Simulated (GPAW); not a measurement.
# TiSe2 (P-3m1) in GPAW: settings compared

Aim: see how the results for TiSe2 move with the level of theory and the settings. Levels: PBEsol, LDA. Tasks: band structure, equation of state.

The COD entry that gives the cell may itself be a prediction, so a difference from it is no test against experiment.

Program: GPAW 26.7.0. These are calculated values, not measurements. Logs are shortened: lines on timing, memory, paths and dates and some standing lists are left out, and cuts for length are marked. The log counts tension as positive stress, the text compression.

## Step 1: The crystal as given

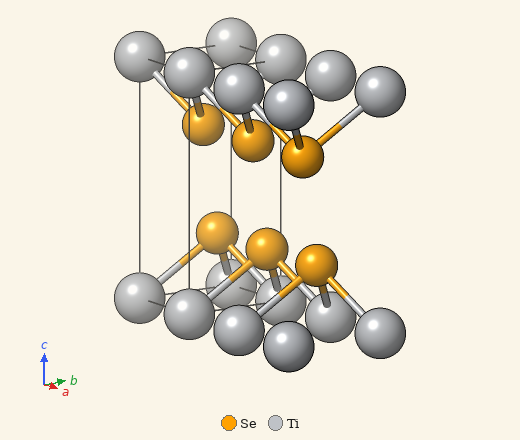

The structure, seen slightly off an axis (selenium orange, titanium light grey).

## Step 2: Band structure, PBEsol

Input file run.py:

```python
from ase import Atoms
from ase.dft.bandgap import bandgap
from ase.io import write
from ase.units import GPa
from gpaw import GPAW, PW, setup_paths

setup_paths.insert(0, '.')

atoms = Atoms(['Se', 'Se', 'Ti'],
              cell=[[3.536, 0.0, 0.0],
                    [-1.768, 3.0622658278, 0.0],
                    [0.0, 0.0, 6.004]],
              scaled_positions=[[0.6666666667, 0.3333333333, 0.7448],
                                [0.3333333333, 0.6666666667, 0.2552],
                                [0.0, 0.0, 0.0]],
              pbc=True)

calc = GPAW(mode=PW(600),
            xc='PBEsol',
            kpts={'size': (9, 9, 5), 'gamma': True},
            occupations={'name': 'fermi-dirac', 'width': 0.05},
            nbands=24,
            convergence={'density': 1e-05, 'energy': 1e-05},
            maxiter=150,
            txt='gpaw.txt')
atoms.calc = calc
energy = atoms.get_potential_energy()
forces = atoms.get_forces()
stress = atoms.get_stress()
calc.write('gs.gpw')
write('result.traj', atoms)
print(f'Energy: {energy:.6f} eV')
print('Forces (eV/A):')
print(forces.round(4))
print('Stress (GPa):', (stress / GPa).round(3))
print('Fermi level:', round(calc.get_fermi_level(), 4), 'eV')
print(f'Gap: {bandgap(calc)[0]:.4f} eV, direct: {bandgap(calc, direct=True)[0]:.4f} eV')

path = atoms.cell.bandpath('GMKGALHA,LM,KH', npoints=80, eps=1e-4)
bs_calc = calc.fixed_density(kpts=path, symmetry='off', nbands=38,
                             convergence={'bands': 'CBM+6.0', 'eigenstates': 1e-6}, txt='bands.txt')
bs = bs_calc.band_structure()
bs.write('bs.json')
print(f'Gap on the path: {bandgap(bs_calc)[0]:.4f} eV')
```

Potentials or basis: PAW data sets generated in the run's folder for this functional, pw.

Launch:

```
$ gpaw-setup -f PBEsol Se Ti
$ OMP_NUM_THREADS=1 python run.py
```

gpaw.txt:

```text
__  _  _
 | _ |_)|_||  |
 |__||  | ||/\| - 26.7.0

Input parameters:
  mode=PW(ecut=600.0),
  convergence={'density': 1e-05, 'energy': 1e-05},
  kpts=MonkhorstPack(size=(9, 9, 5), gamma=True),
  maxiter=150,
  nbands=24,
  occupations=Occupations(name='fermi-dirac', width=0.05),
  xc=XC(name='PBEsol')

Diagonalizing LCAO Hamiltonian
Converting LCAO to pw mode

            Se

         Se

       Ti

Atoms  # Å, Bohr magnetons
|   | symbol |         x |        y |        z |    initial magnetic moments |
|---|--------|-----------|----------|----------|-----------------------------|
| 0 |     Se |  1.768000 | 1.020755 | 4.471779 | ( 0.0000,  0.0000,  0.0000) |
| 1 |     Se | -0.000000 | 2.041511 | 1.532221 | ( 0.0000,  0.0000,  0.0000) |
| 2 |     Ti |  0.000000 | 0.000000 | 0.000000 | ( 0.0000,  0.0000,  0.0000) |

Unit cell  # Å
| periodic |         x |        y |        z |  lengths |     angles |
|----------|-----------|----------|----------|----------|------------|
|      yes |  3.536000 | 0.000000 | 0.000000 | 3.536000 |  90.000000 |
|      yes | -1.768000 | 3.062266 | 0.000000 | 3.536000 |  90.000000 |
|      yes |  0.000000 | 0.000000 | 6.004000 | 6.004000 | 120.000000 |

Number of symmetries: 12
Symmetry operations  # r_c * U_cc + t_c -> r_c
|    | kind |            matrix            |
|----|------|------------------------------|
|  0 |  σ   |  1, 1, 0,  0,-1, 0,  0, 0, 1 |
|  1 |  S6  |  1, 1, 0, -1, 0, 0,  0, 0,-1 |
|  2 |  E   |  1, 0, 0,  0, 1, 0,  0, 0, 1 |
|  3 |  C2  |  1, 0, 0, -1,-1, 0,  0, 0,-1 |
|  4 |  C2  |  0, 1, 0,  1, 0, 0,  0, 0,-1 |
|  5 |  C3  |  0, 1, 0, -1,-1, 0,  0, 0, 1 |
|  6 |  S6  |  0,-1, 0,  1, 1, 0,  0, 0,-1 |
|  7 |  σ   |  0,-1, 0, -1, 0, 0,  0, 0, 1 |
|  8 |  σ   | -1, 0, 0,  1, 1, 0,  0, 0, 1 |
|  9 |  i   | -1, 0, 0,  0,-1, 0,  0, 0,-1 |
| 10 |  C3  | -1,-1, 0,  1, 0, 0,  0, 0, 1 |
| 11 |  C2  | -1,-1, 0,  0, 1, 0,  0, 0,-1 |

BZ-sampling:
  Number of BZ points: 405
  Number of IBZ points: 50

  Monkhorst-Pack size: [9, 9, 5]
  Monkhorst-Pack shift: [0, 0, 0]

K-points  # in reciprocal-cell coordinates
|     |                                coordinates |     weight |
|-----|--------------------------------------------|------------|
|   0 | (  0.00000000,   0.00000000,   0.00000000) | 0.00246914 |
|   1 | (  0.00000000,   0.00000000,   0.20000000) | 0.00493827 |
|   2 | (  0.00000000,   0.00000000,   0.40000000) | 0.00493827 |
|   3 | (  0.11111111,   0.00000000,  -0.40000000) | 0.01481481 |
|   4 | (  0.11111111,   0.00000000,  -0.20000000) | 0.01481481 |
|   5 | (  0.11111111,   0.00000000,   0.00000000) | 0.01481481 |
|   6 | (  0.11111111,   0.00000000,   0.20000000) | 0.01481481 |
|   7 | (  0.11111111,   0.00000000,   0.40000000) | 0.01481481 |
|   8 | (  0.22222222,  -0.11111111,   0.00000000) | 0.01481481 |
|   9 | (  0.22222222,  -0.11111111,   0.20000000) | 0.02962963 |
| ... |                                            |            |
|  49 | (  0.44444444,   0.44444444,   0.40000000) | 0.02962963 |

Plane wave coefficients: 2193
Cutoff: 600.0 eV

Spin-components: 1 (collinear spins)
Bands:           24
Projectors:      16
Spin-degeneracy: 2
Datatype:        complex128

Parallelization:
  kpt:    1
  domain: 1
  band:   1

Density:
  Valence electrons: 24.0
  Components: 1
  Grid points: [20 20 35]
  Charge: 0.0  # |e|

Potential:
  Grid points: [20 20 35]

species:
  Se:
    name:    Selenium
    Z:       34.0
    valence: 6
    core:    28
    charge:  0.0  # [|e|]
    compensation charges:
      type: gauss
      rc: 0.27  # [Å]
      lmax: 2
    cutoffs:
      filter: 1.77  # [Å]
      core: 2.67  # [Å]
    projectors
    | kind |    occ | energy [eV] | rcut [Å] |
    |------|--------|-------------|----------|
    |   4s |  2.000 |     -17.281 |    0.847 |
    |   4p |  4.000 |      -6.511 |    1.005 |
    |    s |        |       9.930 |    0.847 |
    |    p |        |      20.700 |    1.005 |
    |    d |        |       0.000 |    0.847 |

    Using partial waves for Se as LCAO basis

  Ti:
    name:    Titanium
    Z:       22.0
    valence: 12
    core:    10
    charge:  0.0  # [|e|]
    compensation charges:
      type: gauss
      rc: 0.38  # [Å]
      lmax: 2
    cutoffs:
      filter: 2.23  # [Å]
      core: 1.02  # [Å]
    projectors
    | kind |    occ | energy [eV] | rcut [Å] |
    |------|--------|-------------|----------|
    |   3s |  2.000 |     -62.441 |    1.270 |
    |   4s |  2.000 |      -4.477 |    1.270 |
    |   3p |  6.000 |     -38.776 |    1.058 |
    |   4p |  0.000 |      -1.449 |    1.058 |
    |   3d |  2.000 |      -4.275 |    1.058 |
    |    d |        |      22.937 |    1.058 |

    Using partial waves for Ti as LCAO basis

Reference energy: -155314.410858  # eV

eigensolver:
  PPCG
  Converge bands: occupied
  niter=2

density mixing:
  MSR1-Mixer
  Pratt-step length: 0.05
  Maximum mixing coefficient: 0.75
  Old densities: 10
  SVD Regularization: 0.005
  Good broyden scale: 1.0
  Trust region scale: 1.0
  Backstep threshold: 4.0
  History deletion threshold: 6.0
  Fourier metric: weight=20.0, sigma=0.015

occupation numbers:
  Fermi-Dirac:
    width: 0.0500  # eV

poisson solver:
  ecut: 4800.0  # eV

xc functional:
  name: PBEsol with 2 nearest neighbor stencil

convergence criteria:
- Maximum integral of absolute [dens]ity change: 1e-05 electrons / valence electron
- Maximum [total energy] change in last 3 cyles: 1e-05 eV / valence electron
- Maximum integral of absolute [eigenst]ate change: 4e-08 eV^2 / valence electron
maximum number of iterations: 150

SCF iterations
|iter     | |      energy | eigst |  dens |
|---------|-|-------------|-------|-------|
|iter:   1| |  -18.659125 | -0.09 |       |
|iter:   2| |  -18.535010 | -2.43 | -1.16 |
|iter:   3| |  -18.283123 | -2.03 | -1.22 |
|iter:   4| |  -18.261405 | -2.69 | -1.52 |
|iter:   5| |  -18.267610 | -3.38 | -1.86 |
|iter:   6| |  -18.261021 | -3.86 | -2.03 |
|iter:   7| |  -18.261021 | -5.61 | -3.09 |
|iter:   8| |  -18.261024c| -6.08 | -3.51 |
|iter:   9| |  -18.261024c| -7.56c| -4.36 |
|iter:  10| |  -18.261024c| -8.05c| -5.04c|

Converged in 10 steps
Energy contributions relative to reference atoms: (reference = -155314.410858)

Energy contributions:
  Kinetic:          20.714883
  Coulomb:         -22.317022
  Zero:              0.024389
  External:          0.000000
  Xc:              -16.680104
  Entropy:          -0.006340
  Spinorbit:         0.000000
  ----------------------------
  Free energy:     -18.264194
  Extrapolated:    -18.261024

dipole moment: (-5.656066, -9.796593, -19.207590)  # |e|*Ang

Fermi level: 6.202
Eigenvalues  # (at kpt = [0.000, 0.000, 0.000])
| band index |      eig [eV] | occ [0-2] |
|------------|---------------|-----------|
|          0 |       -51.129 |     2.000 |
|          1 |       -27.471 |     2.000 |
|          2 |       -27.461 |     2.000 |
|          3 |       -27.461 |     2.000 |
|          4 |        -7.745 |     2.000 |
|          5 |        -6.304 |     2.000 |
[... 9 lines left out ...]
|         15 |         9.565 |     0.000 |
|         16 |         9.565 |     0.000 |
|        ... |               |           |
|         23 |        18.541 |     0.000 |

No gap
No difference between direct/indirect transitions

Forces  # eV/Ang
|        x |        y |        z |
|----------|----------|----------|
|  0.00000 |  0.00000 |  0.06116 |  # Se   0
|  0.00000 | -0.00000 | -0.06116 |  # Se   1
| -0.00000 |  0.00000 |  0.00000 |  # Ti   2

Stress tensor  # eV/Ang^3
|        x |         y |         z |
|----------|-----------|-----------|
| 0.017304 | -0.000000 |  0.000000 |
| 0.000000 |  0.017304 | -0.000000 |
| 0.000000 | -0.000000 |  0.008746 |

# Writing to gs.gpw (mode='')
```

Wall time 2.4 min (1 thread of Intel Xeon at 2.50GHz (Skylake/Cascade Lake), shared host); peak memory 0.38 GiB.

Results:

| Item | Value |
| --- | --- |
| Free energy | -18.2642 eV |
| Pressure | -2.3 GPa |
| Largest force | 0.061 eV/Å |
| Band gap along the path | none (metal or under the smearing width) |

Forces in eV/Å, atoms in the order of the input:
```
Se   0.000  0.000  0.061
Se   0.000  0.000 -0.061
Ti   0.000  0.000  0.000
```

Levels at the corners of the path, in eV from the Fermi level:
```
point  band 9  band 10  band 11  band 12  band 13  band 14  band 15  band 16
    Γ   -2.29     0.21     0.47     0.47     0.50     0.50     0.64     3.36
    M   -2.75    -2.70    -2.26    -1.37     0.10     1.37     1.75     3.23
    K   -3.96    -2.56    -2.56    -2.37     1.10     1.65     1.65     2.61
    Γ   -2.29     0.21     0.47     0.47     0.50     0.50     0.64     3.36
    A   -2.23    -2.23     0.28     0.28     0.45     0.45     1.23     3.69
    L   -2.69    -2.47    -1.19    -0.97    -0.17     1.37     1.72     3.14
    H   -3.81    -3.13    -2.05    -2.05     1.11     1.27     1.27     3.45
    A   -2.23    -2.23     0.28     0.28     0.45     0.45     1.23     3.69
    L   -2.69    -2.47    -1.19    -0.97    -0.17     1.37     1.72     3.14
    M   -2.75    -2.70    -2.26    -1.37     0.10     1.37     1.75     3.23
    K   -3.96    -2.56    -2.56    -2.37     1.10     1.65     1.65     2.61
    H   -3.81    -3.13    -2.05    -2.05     1.11     1.27     1.27     3.45
```

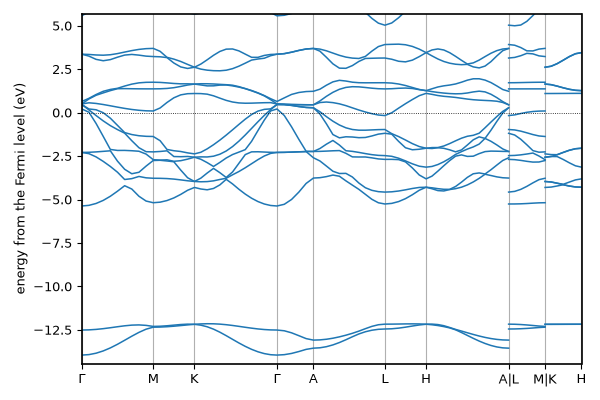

Bands along the path. Deeper bands lie below the picture.

Caveat: this functional lacks dispersion, which binds the layers, so pressure and spacing across them come out too large.

## Step 3: Band structure, PBEsol, spin-orbit coupling, no magnetisation

Edit run.py of step 2 so:

```diff
@@ -1 +1,2 @@
+import numpy as np
 from ase import Atoms
@@ -5,2 +6,3 @@
 from gpaw import GPAW, PW, setup_paths
+from gpaw.spinorbit import soc_eigenstates
 
@@ -44 +46,7 @@
 print(f'Gap on the path: {bandgap(bs_calc)[0]:.4f} eV')
+
+soc = soc_eigenstates(bs_calc, theta=90, phi=0)
+np.savetxt('soc_bands.dat', soc.eigenvalues(), fmt='%.4f')
+mesh = soc_eigenstates('gs.gpw', theta=90, phi=0)
+np.savetxt('soc_mesh.dat', mesh.eigenvalues(), fmt='%.4f')
+print('Fermi level with spin-orbit coupling:', round(mesh.fermi_level, 4), 'eV')
```

Potentials or basis: PAW data sets generated in the run's folder for this functional, pw.

Launch:

```
$ gpaw-setup -f PBEsol Se Ti
$ OMP_NUM_THREADS=1 python run.py
```

Run time: 2.5 min. Hardware: 1 thread of Intel Xeon at 2.50GHz (Skylake/Cascade Lake), shared host; peak memory 0.45 GiB.

It converged, with:

```
Free energy             : -18.2642 eV
Pressure                : -2.3 GPa
Largest force           : 0.061 eV/Å
Band gap along the path : none (metal or under the smearing width)
```

Forces on the atoms (eV/Å):
```
Se   0.000  0.000  0.061
Se   0.000  0.000 -0.061
Ti   0.000  0.000  0.000
```

Stress tensor (GPa, compression positive):
```
-2.77  0.00  0.00
 0.00 -2.77  0.00
 0.00  0.00 -1.40
```

Levels at the corners of the path, in eV from the Fermi level:
| point | band 20 | band 21 | band 22 | band 23 | band 24 | band 25 | band 26 | band 27 | band 28 | band 29 |
| --- | --- | --- | --- | --- | --- | --- | --- | --- | --- | --- |
| Γ | 0.02 | 0.46 | 0.46 | 0.47 | 0.47 | 0.52 | 0.52 | 0.65 | 0.65 | 0.68 |
| M | -2.71 | -2.25 | -2.25 | -1.36 | -1.36 | 0.10 | 0.10 | 1.37 | 1.37 | 1.75 |
| K | -2.60 | -2.55 | -2.55 | -2.33 | -2.33 | 1.10 | 1.10 | 1.62 | 1.62 | 1.67 |
| Γ | 0.02 | 0.46 | 0.46 | 0.47 | 0.47 | 0.52 | 0.52 | 0.65 | 0.65 | 0.68 |
| A | -2.16 | 0.12 | 0.12 | 0.45 | 0.45 | 0.45 | 0.45 | 0.45 | 0.45 | 1.23 |
| L | -2.44 | -1.26 | -1.26 | -0.90 | -0.90 | -0.17 | -0.17 | 1.37 | 1.37 | 1.72 |
| H | -3.13 | -2.06 | -2.06 | -2.02 | -2.02 | 1.11 | 1.11 | 1.24 | 1.24 | 1.29 |
| A | -2.16 | 0.12 | 0.12 | 0.45 | 0.45 | 0.45 | 0.45 | 0.45 | 0.45 | 1.23 |
| L | -2.44 | -1.26 | -1.26 | -0.90 | -0.90 | -0.17 | -0.17 | 1.37 | 1.37 | 1.72 |
| M | -2.71 | -2.25 | -2.25 | -1.36 | -1.36 | 0.10 | 0.10 | 1.37 | 1.37 | 1.75 |
| K | -2.60 | -2.55 | -2.55 | -2.33 | -2.33 | 1.10 | 1.10 | 1.62 | 1.62 | 1.67 |
| H | -3.13 | -2.06 | -2.06 | -2.02 | -2.02 | 1.11 | 1.11 | 1.24 | 1.24 | 1.29 |

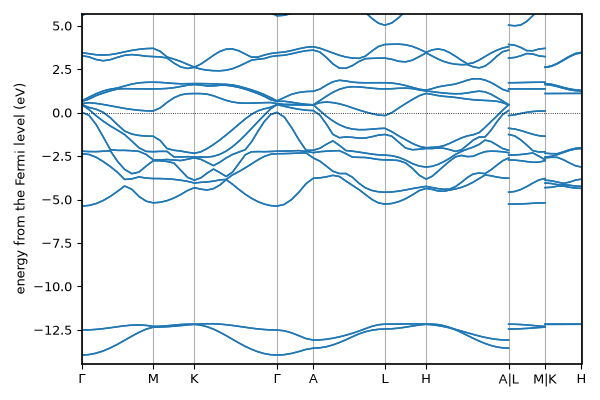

Bands along the path. Deeper bands lie below the picture.

Caveat: spin-orbit coupling was added after a scalar SCF, so levels and gaps hold it while energy, forces, pressure and moments don't; this program's spin-orbit splittings come out too wide for heavy elements; this functional lacks dispersion, which binds the layers, so pressure and spacing across them come out too large.

## Step 4: Equation of state, LDA

Input file run.py:

```python
from ase.eos import EquationOfState
from ase.io import Trajectory, read
from ase.units import GPa
from gpaw import GPAW, PW, setup_paths

setup_paths.insert(0, '.')

atoms = read('TiSe2.cif')

traj = Trajectory('eos.traj', 'w')
volumes, energies = [], []
for x in [0.94, 0.96, 0.98, 1.0, 1.02, 1.04, 1.06]:
    a = atoms.copy()
    a.set_cell(atoms.cell * x**(1 / 3), scale_atoms=True)
    calc = GPAW(mode=PW(600),
                xc='LDA',
                kpts={'size': (6, 6, 3), 'gamma': True},
                occupations={'name': 'fermi-dirac', 'width': 0.05},
                setups={'Se': 'jth', 'Ti': 'jth'},
                nbands=-12,
                convergence={'density': 1e-05, 'energy': 1e-05},
                maxiter=150,
                txt=f'eos-{x:.2f}.txt')
    a.calc = calc
    energies.append(a.get_potential_energy(force_consistent=True))
    volumes.append(a.get_volume())
    p = -a.get_stress()[:3].mean() / GPa
    calc.write(f'eos-{x:.2f}.gpw')
    traj.write(a)
    print(f'{x:.2f} {volumes[-1]:10.4f} A^3 {energies[-1]:14.6f} eV {p:9.3f} GPa', flush=True)

v0, e0, B = EquationOfState(volumes, energies, eos='birchmurnaghan').fit()
print(f'V0 = {v0:.4f} A^3, E0 = {e0:.6f} eV, B0 = {B / GPa:.2f} GPa')
```

Input file TiSe2.cif:

```cif
data_TiSe2
_cell_length_a 3.53600000
_cell_length_b 3.53600000
_cell_length_c 6.00400000
_cell_angle_alpha 90.00000000
_cell_angle_beta 90.00000000
_cell_angle_gamma 120.00000000
_space_group_name_H-M_alt 'P-3m1'
_space_group_name_Hall '-P 3 2"'
_space_group_IT_number 164
loop_
_space_group_symop_operation_xyz
'x,y,z'
'-x,-y,-z'
'-y,x-y,z'
'y,-x+y,-z'
'-x+y,-x,z'
'x-y,x,-z'
'y,x,-z'
'-y,-x,z'
'x-y,-y,-z'
'-x+y,y,z'
'-x,-x+y,-z'
'x,x-y,z'
loop_
_atom_site_label
_atom_site_type_symbol
_atom_site_symmetry_multiplicity
_atom_site_Wyckoff_symbol
_atom_site_fract_x
_atom_site_fract_y
_atom_site_fract_z
_atom_site_occupancy
Se1 Se 2 d 0.6666666667 0.3333333333 0.7448000000 1
Ti1 Ti 1 a 0.0000000000 0.0000000000 0.0000000000 1
```

Potentials or basis: JTH PAW 2.0, LDA, pw.

Launch:

```
$ OMP_NUM_THREADS=1 python run.py
```

Wall time 48 s (1 thread of AMD EPYC 9R45 (Zen 5), shared host); peak memory 0.25 GiB.

Results (log left out):

| Property | Result |
| --- | --- |
| Equilibrium volume | 20.47 Å³/atom |
| Bulk modulus at fixed shape and positions | 92 GPa |
| Pressure derivative of the bulk modulus | 4.0 |

Energy against volume, from the lowest point:
```tsv
volume (Å³/atom)	energy (meV/atom)
20.371	0.00
20.804	1.20
21.237	7.55
21.671	18.17
22.104	32.49
22.538	50.53
22.971	71.80
```

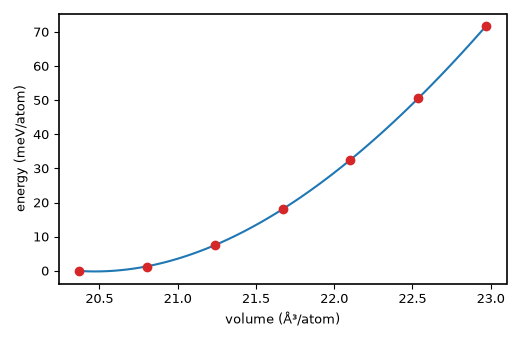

The points and the Birch-Murnaghan fit.

Caveat: the program truncates these outside data sets; the cell was scaled at fixed shape and fractional positions, which overstates the stiffness of a crystal with free parameters, most of all of layers and chains.

## Step 5: Summary

```csv
task,level,potentials or basis,spin,k mesh,band path,band points,spin axis theta (degrees),spin axis phi (degrees),soc after scf,pressure (GPa),largest force (eV/Å)
band structure,PBEsol,"PAW data sets generated in the run's folder for this functional, pw",off,9 × 9 × 5,"GMKGALHA,LM,KH",80,-,-,-,-2.3,0.06
band structure,PBEsol,"PAW data sets generated in the run's folder for this functional, pw","SOC, no magnetisation",9 × 9 × 5,"GMKGALHA,LM,KH",80,90,0,second variation,-2.3,0.06
equation of state,LDA,"JTH PAW 2.0, LDA, pw",off,6 × 6 × 3,-,-,-,-,-,-,-
```

Alike in all rows: cell as given; cutoff (eV) 600; smearing fermi-dirac 0.05 eV.

Caveats: this functional lacks dispersion, which binds the layers, so pressure and spacing across them come out too large (some runs); spin-orbit coupling was added after a scalar SCF, so levels and gaps hold it while energy, forces, pressure and moments don't (some runs); this program's spin-orbit splittings come out too wide for heavy elements (some runs); the program truncates these outside data sets (some runs); the cell was scaled at fixed shape and fractional positions, which overstates the stiffness of a crystal with free parameters, most of all of layers and chains (some runs).

Total energies depend on the potentials used, so only differences within one code and one set of settings carry meaning.
